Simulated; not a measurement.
# Mending a single-point calculation on Al

System: Al (P6₃/mmc, 2 atoms in the cell, total charge +0.5).
Method of run A: DFT, PBEsol, plane waves, PAW, no spin polarisation.

The structure derives from a Materials Project entry. Some settings of this run were made unusual or wrong on purpose. Text and figures count atoms from 1; the logs count them from 0 in places.

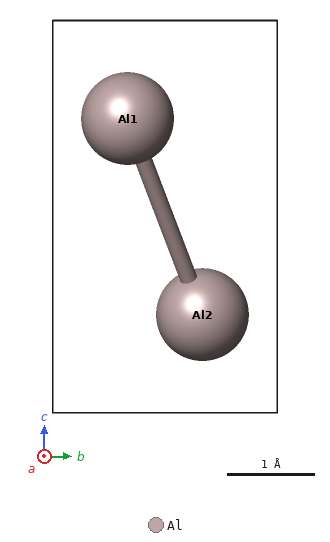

The input geometry (ball-and-stick view of the cell of the calculation, along the a axis; atoms are numbered from 1 in the order of the input). An atom can appear more than once, as a periodic image.

## The input, run A
```yaml
crystal:
  lattice:
    - [2.9925736898, 0.0, 0.0]
    - [-1.4962868449, 2.591644838, 0.0]
    - [0.0, 0.0, 4.5213833727]
  atoms:
    - { symbol: Al, position: [0.6666666667, 0.3333333333, 0.75] }
    - { symbol: Al, position: [0.3333333333, 0.6666666667, 0.25] }
basis:
  ecutwfc: 420
kpoints:
  mp_grid: { grid: [24, 24, 14] }
hamiltonian:
  xc: pbesol
scf:
  occupations: { method: gaussian, width: 0.15 }
  max_iter: 100
output:
  forces: true
  eigenvalues: true
  stress: true
total_charge: 0.5
```

Launched with:
```bash
dft run input.yaml --threads 2 --pin off --max-ram 5120MiB --backend cpu --events-out ev --progress --plain --runs-dir out
```

Hardware: 2 threads of AMD EPYC (Zen 3), 189 GiB of memory available, shared host.

## Output, shortened to warnings, some set-up lines, iterations and results (run A)
```
Basis set: ecut = 420 eV, 651 PW (Γ), exchange–correlation on 48×48×64 points (8 copies of the dense FFT grid, shifted against one another)
Symmetry: 24 space group operations
k-points: 488 of 8064
Initial density: superposition of atomic densities (neutral atoms scaled as one to the charged cell's electrons: chi_scale 0, normalization atom), corrected by the library's trained network
[...]
SCF iter   1: F=—  HF=-1052.504864 eV  |F-HF|=—  |Δ(HF+E_count)|=         —  Δρ=2.56e-3  dr2=3.05e-3  ethr=1.77e-3  ⟨swp⟩=5.1  Hψ=27592  notcnv=0
SCF iter   2: F=—  HF=-1052.502550 eV  |F-HF|=—  |Δ(HF+E_count)|=   2.31e-3  Δρ=1.62e-3  dr2=1.26e-3  ethr=5.54e-5  ⟨swp⟩=1.0  Hψ=7320  notcnv=0
SCF iter   3: F=—  HF=-1052.501595 eV  |F-HF|=—  |Δ(HF+E_count)|=   9.55e-4  Δρ=5.80e-5  dr2=1.48e-6  ethr=2.29e-5  ⟨swp⟩=2.0  Hψ=4566  notcnv=0
SCF iter   4: F=—  HF=-1052.501605 eV  |F-HF|=—  |Δ(HF+E_count)|=   9.80e-6  Δρ=6.94e-6  dr2=1.07e-8  ethr=2.68e-8  ⟨swp⟩=2.4  Hψ=4668  notcnv=0
SCF iter   5: F=-1052.501605 eV  HF=-1052.501605 eV  |F-HF|=3.80e-11  |Δ(HF+E_count)|=   5.32e-9  Δρ=7.18e-7  dr2=9.97e-11  ethr=1.94e-10  ⟨swp⟩=1.1  Hψ=3341  notcnv=0
SCF iter   6: F=-1052.501605 eV  HF=-1052.501605 eV  |F-HF|=2.27e-13  |Δ(HF+E_count)|=  5.00e-11  Δρ=3.04e-8  dr2=1.93e-13  ethr=1.81e-12  ⟨swp⟩=1.9  Hψ=11665  notcnv=0
SCF 1 converged in 6 iterations: F = -1052.501605 eV  dr2 = 1.93e-13
SCF converged after 6 iterations
Free energy (F): -1052.501605 eV
Harris-Foulkes:  -1052.501605 eV  (|F-HF|=2.27e-13)
Internal energy: -1052.492122 eV  (E = F + TS)
E sigma→0 (E₀):  -1052.496864 eV
Entropy (-TS):   -0.009483 eV (-4.741 meV/atom)
Fermi energy:    6.868033 eV
--- Per-component energies (eV) ---
  E_band       = 15.803201
  E_kinetic    = 38.043080
  E_local      = 15.906360  (includes V_loc(G=0)·N_el)
  E_nonlocal   = 19.262200
  E_hartree    = 0.197280
  E_xc         = -73.356093
  E_vxc        = -51.301679  (∫ρ·V_xc dr)
  E_paw        = -908.621856  (= ΣΔE_a)
  E_vpaw       = -6.501315  (= ΣTr[D̂ρ^β])
  E_aug_tail   = -0.000004  (compensation charges beyond the density's cutoff)
  E_ewald      = -143.961367
  E_core_change = 0.038278  (= ΣΔE_core)
  E_smearing   = -0.009483  (= −TS)
  E_closure    = 0.000000  (closes the sum)
  E_deformation_potential = 7.105291  (in the stress; not in F)
  Σ components = -1052.501605   (vs F -1052.501605, Δ=0.00e0)
--- Forces (eV/Å), atoms counted from 1 ---
  atom   1  Al     0.00000000     0.00000000     0.00000000
  atom   2  Al     0.00000000    -0.00000000    -0.00000000
  max |Σ_I F_I| component: 9.25e-18 eV/Å
--- Stress (GPa, compression-positive) ---
        4.017763       0.000000       0.000000
       -0.000000       4.017763       0.000000
        0.000000       0.000000       8.873870
  P = ⅓ Tr σ = 5.6365 GPa (56.365 kbar)
```

### What went wrong, and how is the input to be mended?

A setting was made wrong on purpose: a charge that the system can't hold (`total_charge`). So large a charge makes the cell unphysical, and its energy depends on the uniform background. The run converged all the same; its numbers are those of the faulty input and shouldn't be used. The cell is charged and computed with a neutralising background, so its energy and pressure depend on the cell and aren't those of a real crystal.

A run of the same system that converges differs from this input as follows (lines with − go, lines with + come):
```diff
-  max_iter: 100
-total_charge: 0.5
```

## Output, shortened to warnings, some set-up lines, iterations and results (run B)
```
Basis set: ecut = 420 eV, 651 PW (Γ), exchange–correlation on 48×48×64 points (8 copies of the dense FFT grid, shifted against one another)
Symmetry: 24 space group operations
k-points: 488 of 8064
Initial density: superposition of atomic densities (neutral atoms: chi_scale 0, normalization atom), corrected by the library's trained network
[...]
SCF iter   1: F=—  HF=-1048.967871 eV  |F-HF|=—  |Δ(HF+E_count)|=         —  Δρ=1.87e-3  dr2=1.52e-3  ethr=1.77e-3  ⟨swp⟩=5.1  Hψ=27590  notcnv=0
SCF iter   2: F=—  HF=-1048.967677 eV  |F-HF|=—  |Δ(HF+E_count)|=   1.94e-4  Δρ=1.16e-3  dr2=5.99e-4  ethr=2.53e-5  ⟨swp⟩=1.1  Hψ=7351  notcnv=0
SCF iter   3: F=—  HF=-1048.967490 eV  |F-HF|=—  |Δ(HF+E_count)|=   1.87e-4  Δρ=4.87e-5  dr2=5.22e-7  ethr=9.98e-6  ⟨swp⟩=2.0  Hψ=4584  notcnv=0
SCF iter   4: F=—  HF=-1048.967494 eV  |F-HF|=—  |Δ(HF+E_count)|=   4.51e-6  Δρ=7.17e-6  dr2=1.88e-8  ethr=8.70e-9  ⟨swp⟩=2.1  Hψ=4818  notcnv=0
SCF iter   5: F=-1048.967494 eV  HF=-1048.967494 eV  |F-HF|=2.86e-11  |Δ(HF+E_count)|=   1.01e-8  Δρ=1.33e-6  dr2=4.42e-10  ethr=3.13e-10  ⟨swp⟩=2.0  Hψ=4788  notcnv=0
SCF iter   6: F=-1048.967494 eV  HF=-1048.967494 eV  |F-HF|=4.55e-13  |Δ(HF+E_count)|=  5.91e-12  Δρ=3.50e-8  dr2=4.27e-13  ethr=7.37e-12  ⟨swp⟩=1.7  Hψ=11514  notcnv=0
SCF 1 converged in 6 iterations: F = -1048.967494 eV  dr2 = 4.27e-13
SCF converged after 6 iterations
Free energy (F): -1048.967494 eV
Harris-Foulkes:  -1048.967494 eV  (|F-HF|=4.55e-13)
Internal energy: -1048.957241 eV  (E = F + TS)
E sigma→0 (E₀):  -1048.962368 eV
Entropy (-TS):   -0.010253 eV (-5.126 meV/atom)
Fermi energy:    7.253840 eV
--- Per-component energies (eV) ---
  E_band       = 18.080646
  E_kinetic    = 43.878377
  E_local      = 17.365342  (includes V_loc(G=0)·N_el)
  E_nonlocal   = 20.743113
  E_hartree    = 0.226097
  E_xc         = -78.019278
  E_vxc        = -57.289943  (∫ρ·V_xc dr)
  E_paw        = -909.227799  (= ΣΔE_a)
  E_vpaw       = -7.068432  (= ΣTr[D̂ρ^β])
  E_aug_tail   = -0.000005  (compensation charges beyond the density's cutoff)
  E_ewald      = -143.961367
  E_core_change = 0.038278  (= ΣΔE_core)
  E_smearing   = -0.010253  (= −TS)
  E_closure    = 0.000000  (closes the sum)
  Σ components = -1048.967494   (vs F -1048.967494, Δ=0.00e0)
--- Forces (eV/Å), atoms counted from 1 ---
  atom   1  Al     0.00000000     0.00000000     0.00000000
  atom   2  Al     0.00000000    -0.00000000    -0.00000000
  max |Σ_I F_I| component: 2.08e-17 eV/Å
--- Stress (GPa, compression-positive) ---
       -5.765789      -0.000000       0.000000
        0.000000      -5.765789       0.000000
        0.000000       0.000000      -1.467453
  P = ⅓ Tr σ = -4.3330 GPa (-43.330 kbar)
```

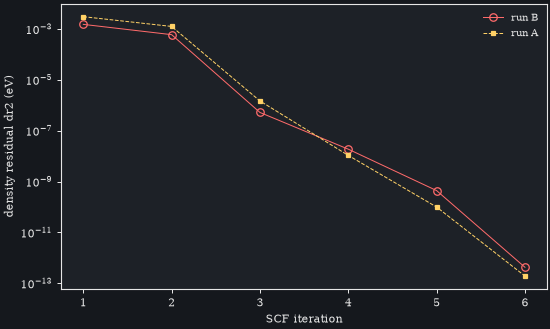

Convergence of the two runs: density residual dr2 against the SCF iteration. Run B takes 6 iterations in all, and run A takes 6.

## The two runs side by side

```csv
quantity,run A,run B
outcome,converged,converged
free energy per atom (eV),−526.2508,−524.4837
"energy per atom, smearing taken to zero (eV)",−526.2484,−524.4812
gap on the mesh (eV),0.00,0.00
pressure (GPa),5.64,−4.33
largest force (eV/Å),0.000,0.000
SCF iterations,6,6
irreducible k-points,488,488
plane waves at Γ,651,651
wall time (shared host),6.9 s,6.7 s
```

The total energies belong to different systems, so their difference says nothing on which is more stable or more accurate. The pressure goes from 5.64 to −4.33 GPa. A charged cell is computed with a uniform neutralising background, so its energy and pressure depend on the cell and aren't those of a real crystal. The number of SCF iterations is the same.
